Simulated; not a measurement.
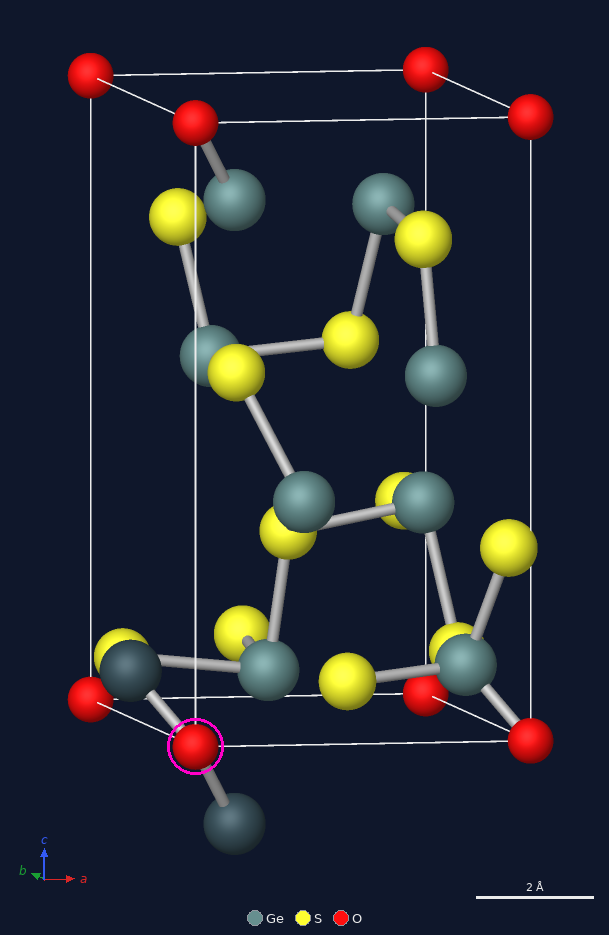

View slightly off an axis, drawn as a ball-and-stick model. One simulation cell is framed, with atoms on its boundary repeated. The neighbours of the ringed atom that lie outside the box are added in fainter colours.

Pairs joined by sticks: Ge–O up to 2.42 Å, Ge–S up to 2.93 Å (cut-off distances).

The composition is Ge8S8O.

Describe the bonded network.

Answer. The bonds build a three-dimensional framework.

One atom is circled. What is it, and what surrounds it?

Answer. It is the only oxygen atom in the cell, bonded to two Ge in a bent arrangement at about 1.8 to 1.9 Å.

Starting structure: a structure listed in the Materials Project, repeated into a supercell with a point defect put in. The cell was then strained or its atoms displaced on purpose. The atoms were relaxed in a fixed cell with DFT PBE, scalar-relativistic, plane waves, PAW.

A run of the PBE relaxation behind this (17 atoms in its input) took 65 s of wall time on 4 threads of AMD EPYC 9R45 (Zen 5), with a peak memory of 1.1 GiB. The host was shared with other jobs. The program was a development build.
